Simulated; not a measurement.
# PtSe₂: what the fields show

Input

```
crystal:
  lattice:
    - [3.7240006046, 0.0, 0.0]
    - [-1.8620003023, 3.2250791273, 0.0]
    - [0.0, 0.0, 5.062]
  atoms:
    - { symbol: Pt, position: [0.0, 0.0, 0.0] }
    - { symbol: Se, position: [0.351937528, 0.7038750561, 0.25] }
    - { symbol: Se, position: [0.648062472, 0.2961249439, 0.75] }
basis:
  ecutwfc: 420
kpoints:
  mp_grid: { grid: [12, 12, 10] }
hamiltonian:
  xc: pbe
  dispersion: d3bj
scf:
  occupations: { method: gaussian, width: 0.15 }
output:
  forces: true
  stress: true
  eigenvalues: true
  write_density: true
  write_potential: true
  elf: true
  volumetric_format: npy
```

Run with:

```sh
dft run input.yaml --threads 2 --pin off --max-ram 5120MiB --backend cpu --events-out ev --progress --plain --runs-dir out
```

Below, planes, directions and counts refer to the conventional cell (a = 6.45 Å, b = 3.72 Å, c = 5.06 Å, α = 90.00°, β = 90.00°, γ = 90.00°).

Space group C2/m; not relaxed (largest force 1.2 eV/Å); computed pressure about 5 GPa in this cell.

Method: DFT PBE+D3(BJ), scalar-relativistic, plane waves, PAW.

Core electrons are frozen (PAW), and the valence fields are smoothed inside the atomic spheres.

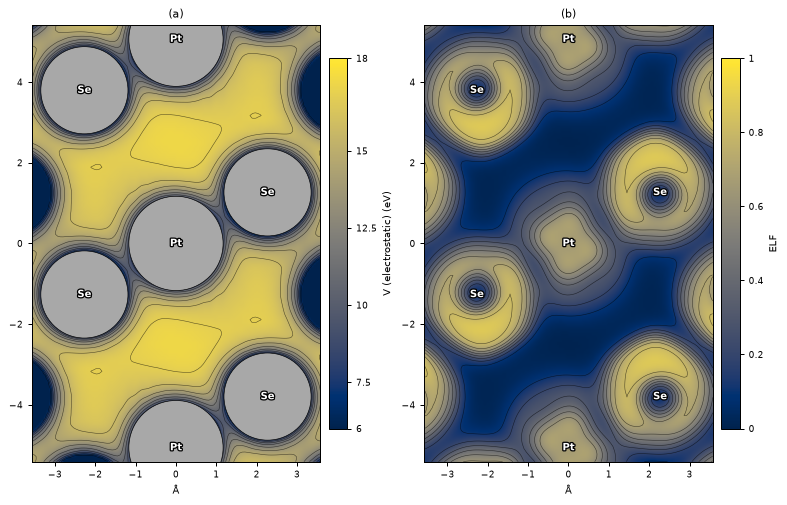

Figure 1. (a) electrostatic potential energy of an electron; (b) ELF on the (010) plane of the conventional cell. Grey discs cover the atomic cores in the potential map.

Question: What do the fields say about this system?

Answer:
- The plane passes through Pt and Se nuclei.
- Pt–Se (2.60 Å): the ELF is about 0.50 at the midpoint.
- The features right at Pt lie inside the PAW spheres, where the map follows smoothed inner orbitals and isn't to be read closely.
- Outside the cores the potential energy rises away from the atoms and is highest about 2.4 Å from the nearest atoms; its zero is arbitrary.

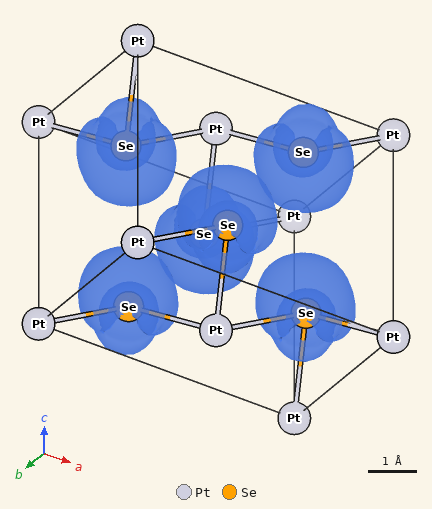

Figure 2. Isosurface of the ELF at 0.7 (blue), seen at an oblique angle. Core shells and regions of very low density are left out. Sticks mark near contacts.

Question: Identify the bonds, lone pairs and shells in this picture.

Answer: At this value the surface marks out four regions wrapped around Se (the valence shell of each), counted in one cell of 6 atoms. Any copies at cell faces, edges or corners count once. Profiles from the grid: Pt–Se (2.45 Å): the ELF is about 0.50 at the midpoint.

Question: Metal or insulator at this level of theory?

Answer: It has no gap at the Fermi level in this calculation; for some compounds with open d or f shells that is a failure of the functional, or of the magnetic order tried, and not a property.

Timing: the PBE+D3(BJ) single point behind this (3 atoms in its input) took 17 s of wall time on 2 threads of Arm Neoverse V2, with a peak memory of 0.71 GiB. The host was shared with other jobs. The program was a development build.
